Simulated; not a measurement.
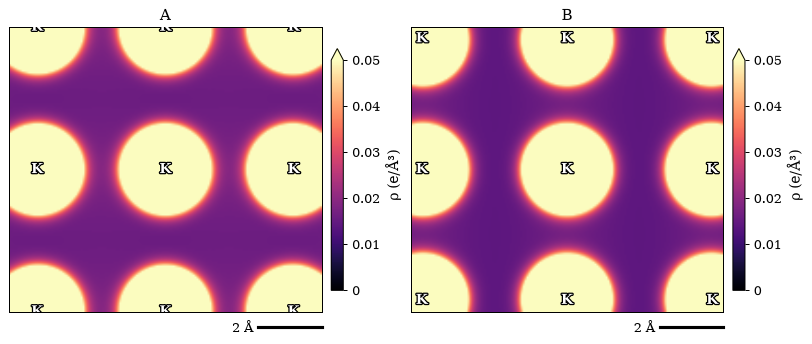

K. The valence charge density (pseudo) of two cells that differ in size and shape, on the (100) plane of each (indices in the axes of the calculation cell), at one length scale and on one colour scale: B has 84.4 Å³ an atom and A 71.5.

All numbers below come from DFT r2SCAN, scalar-relativistic, plane waves, PAW.

The larger cell:

```
K
1.0
     4.54083    0.00000    0.00000
     0.00000    4.54083    0.00000
     0.00000    0.00000    4.09129
K
1
Cartesian
  0.0000 0.0000 0.0000
```

The smaller cell: a = 4.010 Å, b = 4.010 Å, c = 4.450 Å, α = 90.00°, β = 90.00°, γ = 90.00°.

What does the compression do to the bonding and the properties?

Answer. From the larger cell to the smaller, the shortest K–K contact goes from 4.09 to 4.01 Å, and the density at its midpoint from 0.02 to 0.02 e/Å³; the pressure goes from −0.1 to 0.4 GPa.

Time and hardware: of two timed runs behind this (r2SCAN single point), the shorter took 5 s of wall time and the longer 5.8 s, on one thread of AMD EPYC 9R45 (Zen 5). The hosts were shared with other jobs. The program was a development build.
